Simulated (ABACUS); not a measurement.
## Geometry relaxation of ZrO2 (part 1 of 2)

- system: ZrO2 (Fm-3m, 3 atoms in the cell)
- method: Kohn-Sham DFT of a periodic cell, PBE, PseudoDojo NC SR 0.4.1 PBE standard, no spin polarisation (ABACUS 3.10.1)

The structure derives from a Materials Project entry. It belongs to a series of runs on one base structure; here: pressure_kbar = 0.

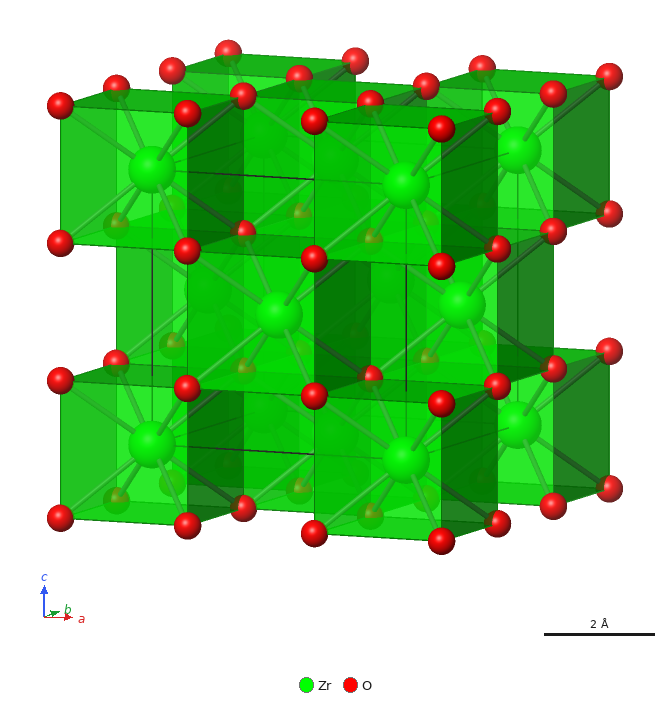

The structure as given in the input (polyhedral view of the cell 4 times as large as that of the calculation, set on its symmetry axes, seen slightly off an axis; polyhedra are completed across the faces of the cell). An atom can appear more than once, as a periodic image.

### The input
```
INPUT_PARAMETERS
suffix              ZrO2
calculation         cell-relax
basis_type          pw
pseudo_dir          ./
symmetry            1
dft_functional      pbe
ecutwfc             84
pseudo_rcut         7
nspin               1
nbands              16
ks_solver           dav
smearing_method     fd
smearing_sigma      0.00367493
scf_thr             1e-08
scf_nmax            100
mixing_type         broyden
mixing_beta         0.7
cal_force           1
cal_stress          1
relax_nmax          60
force_thr_ev        0.005
relax_method        cg
out_stru            1
stress_thr          1
kpar                4
```

### File STRU
```
ATOMIC_SPECIES
Zr 91.2240 Zr.upf
O 15.9990 O.upf

LATTICE_CONSTANT
1.8897261246

LATTICE_VECTORS
0.0000000000 2.5450727058 2.5450727058
2.5450727058 0.0000000000 2.5450727058
2.5450727058 2.5450727058 0.0000000000

ATOMIC_POSITIONS
Cartesian

Zr
0.0
1
0.0000000000 0.0000000000 0.0000000000 1 1 1

O
0.0
2
3.8176090587 3.8176090587 3.8176090587 1 1 1
1.2725363529 1.2725363529 1.2725363529 1 1 1
```

### File KPT
```
K_POINTS
0
Gamma
6 6 6 0 0 0
```

Machine: 4 threads of Intel Xeon (Granite Rapids), 16 GiB of memory available, shared host.

Command:
```bash
OMP_NUM_THREADS=1 mpirun -np 4 abacus > log
```

### Output
```
ABACUS v3.10.1

               Atomic-orbital Based Ab-initio Computation at UStc

 ------------------------------------------------------------------------------------

 READING GENERAL INFORMATION
                           global_out_dir = OUT.ZrO2/
                           global_in_card = INPUT
                               pseudo_dir = ./
                              orbital_dir =
                                    DSIZE = 4
                                    GSIZE = 1

 READING UNITCELL INFORMATION
                                    ntype = 2
                  lattice constant (Bohr) = 1.88973
              lattice constant (Angstrom) = 1

 READING ATOM TYPE 1
                               atom label = Zr
                      L=0, number of zeta = 1
                      L=1, number of zeta = 1
                      L=2, number of zeta = 1
             number of atom for this type = 1

 READING ATOM TYPE 2
                               atom label = O
                      L=0, number of zeta = 1
                      L=1, number of zeta = 1
                      L=2, number of zeta = 1
             number of atom for this type = 2

                        TOTAL ATOM NUMBER = 3
CARTESIAN COORDINATES ( UNIT =       1.889726124600 Bohr ).
    atom                   x                   y                   z     mag                  vx                  vy                  vz
tauc_Zr1            0.0000000000        0.0000000000        0.0000000000  0.0000        0.0000000000        0.0000000000        0.0000000000
tauc_O1            3.8176090587        3.8176090587        3.8176090587  0.0000        0.0000000000        0.0000000000        0.0000000000
tauc_O2            1.2725363529        1.2725363529        1.2725363529  0.0000        0.0000000000        0.0000000000        0.0000000000

                          Volume (Bohr^3) = 222.499
                             Volume (A^3) = 32.9708

 Lattice vectors: (Cartesian coordinate: in unit of a_0)
                   +0            +2.54507            +2.54507
             +2.54507                  +0            +2.54507
             +2.54507            +2.54507                  +0
 Reciprocal vectors: (Cartesian coordinate: in unit of 2 pi/a_0)
            -0.196458           +0.196458           +0.196458
            +0.196458           -0.196458           +0.196458
            +0.196458           +0.196458           -0.196458
 The esolver type has been set to : ksdft_pw

                PAO radial cut off (Bohr) = 7

 Read in pseudopotential file is Zr.upf
                     pseudopotential type = NC
          exchange-correlation functional = PBE
                 nonlocal core correction = 1
                        valence electrons = 12
                                     lmax = 2
                           number of zeta = 4
                     number of projectors = 6
                           L of projector = 0
                           L of projector = 0
                           L of projector = 1
                           L of projector = 1
                           L of projector = 2
                           L of projector = 2
                PAO radial cut off (Bohr) = 7

 Read in pseudopotential file is O.upf
                     pseudopotential type = NC
          exchange-correlation functional = PBE
                 nonlocal core correction = 1
                        valence electrons = 6
                                     lmax = 2
                           number of zeta = 2
                     number of projectors = 5
                           L of projector = 0
                           L of projector = 0
                           L of projector = 1
                           L of projector = 1
                           L of projector = 2
     initial pseudo atomic orbital number = 18

 SETUP THE ELECTRONS NUMBER
            electron number of element Zr = 12
      total electron number of element Zr = 12
             electron number of element O = 6
       total electron number of element O = 12
            AUTOSET number of electrons:  = 24
                           occupied bands = 12
                                   NBANDS = 16
                                   NLOCAL = 27

%%%%%%%%%%%%%%%%%%%%%%%%%%%%%%%%%%%%%%%%%%%%%%%%%%%%%%%%%%%%%%%%%%%%%%%%%%%%%%%%%%%%%%%%%%%%%%%%%%%%%%%%%%
 Warning: the number of valence electrons in pseudopotential > 4 for Zr: [Kr] 4d2 5s2
 Pseudopotentials with additional electrons can yield (more) accurate outcomes, but may be less efficient.
 If you're confident that your chosen pseudopotential is appropriate, you can safely ignore this warning.
%%%%%%%%%%%%%%%%%%%%%%%%%%%%%%%%%%%%%%%%%%%%%%%%%%%%%%%%%%%%%%%%%%%%%%%%%%%%%%%%%%%%%%%%%%%%%%%%%%%%%%%%%%

 SETUP THE PLANE WAVE BASIS
 energy cutoff for charge/potential (unit:Ry) = 336
            fft grid for charge/potential = [ 40, 40, 40 ]
                        fft grid division = [ 1, 1, 1 ]
        big fft grid for charge/potential = [ 40, 40, 40 ]
                                     nbxx = 64000
                                     nrxx = 64000

 SETUP PLANE WAVES FOR CHARGE/POTENTIAL
                    number of plane waves = 23169
                         number of sticks = 1069

 PARALLEL PW FOR CHARGE/POTENTIAL
     PROC   COLUMNS(POT)             PW
        1           1069          23169
 --------------- sum -------------------
        1           1069          23169
                            number of |g| = 265
                                  max |g| = 30.3749
                                  min |g| = 0

----------- Double Check Mixing Parameters Begin ------------
mixing_type: broyden
mixing_beta: 0.7
mixing_gg0: 1
mixing_gg0_min: 0.1
mixing_ndim: 8
----------- Double Check Mixing Parameters End ------------

 LATTICE VECTORS: (CARTESIAN COORDINATE: IN UNIT OF A0)
                   +0            +2.54507            +2.54507
             +2.54507                  +0            +2.54507
             +2.54507            +2.54507                  +0
                       right hand lattice = 1
                                   NORM_A = 3.59928
                                   NORM_B = 3.59928
                                   NORM_C = 3.59928
                           ALPHA (DEGREE) = 60
                           BETA  (DEGREE) = 60
                           GAMMA (DEGREE) = 60

 The lattice vectors have been changed (STRU_SIMPLE.cif)

(for optimal symmetric configuration:)
                             BRAVAIS TYPE = 3
                     BRAVAIS LATTICE NAME = 03. Cubic F (face-centered)
                                    ibrav = 3
                                    IBRAV = 3
                                  BRAVAIS = FACE CENTERED CUBIC
                       LATTICE CONSTANT A = 5.09015
Original cell was already a primitive cell.
                        ROTATION MATRICES = 48
              PURE POINT GROUP OPERATIONS = 48
                   SPACE GROUP OPERATIONS = 48
                              POINT GROUP = O_h
               POINT GROUP IN SPACE GROUP = O_h

 SETUP K-POINTS
                                    nspin = 1
                   Input type of k points = Monkhorst-Pack(Gamma)
                                   nkstot = 216
                       right hand lattice = 1
(for reciprocal lattice: )
                             BRAVAIS TYPE = 2
                     BRAVAIS LATTICE NAME = 02. Cubic I (body-centered)
                                    ibrav = 2
                       right hand lattice = 1
(for k-lattice: )
                             BRAVAIS TYPE = 2
                     BRAVAIS LATTICE NAME = 02. Cubic I (body-centered)
                                    ibrav = 2
                       right hand lattice = 1
                        ROTATION MATRICES = 48
                               nkstot_ibz = 16
K-POINTS REDUCTION ACCORDING TO SYMMETRY
     IBZ    DIRECT_X    DIRECT_Y    DIRECT_Z  WEIGHT  ibz2bz
       1  0.00000000  0.00000000  0.00000000  0.0046       0
       2  0.16666667  0.16666667  0.16666667  0.0370       1
       3  0.33333333  0.33333333  0.33333333  0.0370       2
       4  0.50000000  0.50000000  0.50000000  0.0185       3
       5  0.16666667  0.16666667  0.00000000  0.0278       7
       6  0.33333333  0.33333333  0.16666667  0.1111       8
       7  0.50000000  0.50000000  0.33333333  0.1111       9
       8  0.50000000  0.33333333  0.33333333  0.1111      10
       9  0.33333333  0.16666667  0.16666667  0.0556      11
      10  0.33333333  0.33333333  0.00000000  0.0278      14
      11  0.50000000  0.50000000  0.16666667  0.1111      15
      12 -0.33333333  0.33333333  0.33333333  0.0556      16
      13  0.50000000  0.50000000  0.00000000  0.0139      21
      14  0.50000000  0.33333333  0.16666667  0.1111      51
      15  0.50000000  0.33333333 -0.33333333  0.1111      52
      16  0.50000000  0.33333333 -0.16666667  0.0556      58

                               nkstot now = 16
[... K-POINTS DIRECT COORDINATES: 16 rows ...]

           k-point number in this process = 4
       minimum distributed K point number = 4
[... stars of the k points ...]

[... K-POINTS CARTESIAN COORDINATES: 4 rows ...]

[... K-POINTS DIRECT COORDINATES: 4 rows ...]

 SETUP PLANE WAVES FOR WAVE FUNCTIONS
     energy cutoff for wavefunc (unit:Ry) = 84
              fft grid for wave functions = [ 40, 40, 40 ]
                    number of plane waves = 3479
                         number of sticks = 301

 PARALLEL PW FOR WAVE FUNCTIONS
     PROC   COLUMNS(POT)             PW
        1            301           3479
 --------------- sum -------------------
        1            301           3479

 SETUP NONLOCAL PSEUDOPOTENTIALS IN PLANE WAVE BASIS
 Zr non-local projectors:
 projector 1 L=0
 projector 2 L=0
 projector 3 L=1
 projector 4 L=1
 projector 5 L=2
 projector 6 L=2
 O non-local projectors:
 projector 1 L=0
 projector 2 L=0
 projector 3 L=1
 projector 4 L=1
 projector 5 L=2
      TOTAL NUMBER OF NONLOCAL PROJECTORS = 44

 Init Non-Local PseudoPotential table :
 Init Non-Local-Pseudopotential done.

                                     npwx = 2914

 Make real space PAO into reciprocal space.
       max mesh points in Pseudopotential = 701
     dq(describe PAO in reciprocal space) = 0.01
                                    max q = 1841

 number of pseudo atomic orbitals for Zr is 4
WARNING: norm of atomic wavefunction # 3 of atomic type Zr is 0.998037, renormalized
WARNING: norm of atomic wavefunction # 4 of atomic type Zr is 0.987662, renormalized

 number of pseudo atomic orbitals for O is 2
WARNING: norm of atomic wavefunction # 2 of atomic type O is 0.999977, renormalized

 -------------------------------------------
 STEP OF RELAXATION : 1
 -------------------------------------------
                                 init_chg = atomic

 PW ALGORITHM --------------- ION=   1  ELEC=   1--------------------------------

 Density error is 1.15484253768
                          Error Threshold = 0.01
----------------------------------------------------------
     Energy           Rydberg                 eV
----------------------------------------------------------
 E_KohnSham     -167.3216710259      -2276.5281248332
 E_Harris       -164.4115376014      -2236.9337283205
 E_Fermi        1.0884180824         14.8086877262
----------------------------------------------------------

 PW ALGORITHM --------------- ION=   1  ELEC=   2--------------------------------

 Density error is 1.40378267407
                          Error Threshold = 0.00481184390701
----------------------------------------------------------
     Energy           Rydberg                 eV
----------------------------------------------------------
 E_KohnSham     -167.4998156222      -2278.9519064113
 E_Harris       -171.4078070341      -2332.1228573479
 E_Fermi        1.0821086386         14.7228433402
----------------------------------------------------------

 PW ALGORITHM --------------- ION=   1  ELEC=   3--------------------------------

 Density error is 0.0296896958187
                          Error Threshold = 0.00481184390701
----------------------------------------------------------
     Energy           Rydberg                 eV
----------------------------------------------------------
 E_KohnSham     -167.8058943070      -2283.1163205607
 E_Harris       -167.5708831295      -2279.9188294529
 E_Fermi        1.0772531054         14.6567804222
----------------------------------------------------------

 PW ALGORITHM --------------- ION=   1  ELEC=   4--------------------------------

 Density error is 0.00196859382615
                          Error Threshold = 0.000123707065911
----------------------------------------------------------
     Energy           Rydberg                 eV
----------------------------------------------------------
 E_KohnSham     -167.8133459664      -2283.2177055889
 E_Harris       -167.8490192525      -2283.7030655461
 E_Fermi        1.0576028212         14.3894245890
----------------------------------------------------------

 PW ALGORITHM --------------- ION=   1  ELEC=   5--------------------------------

 Density error is 0.000409324335526
                          Error Threshold = 8.20247427564e-06
----------------------------------------------------------
     Energy           Rydberg                 eV
----------------------------------------------------------
 E_KohnSham     -167.8132992783      -2283.2170703647
 E_Harris       -167.8250372245      -2283.3767733149
 E_Fermi        1.0607549088         14.4323109409
----------------------------------------------------------

 PW ALGORITHM --------------- ION=   1  ELEC=   6--------------------------------

 Density error is 1.07925264151e-05
                          Error Threshold = 1.70551806469e-06
```
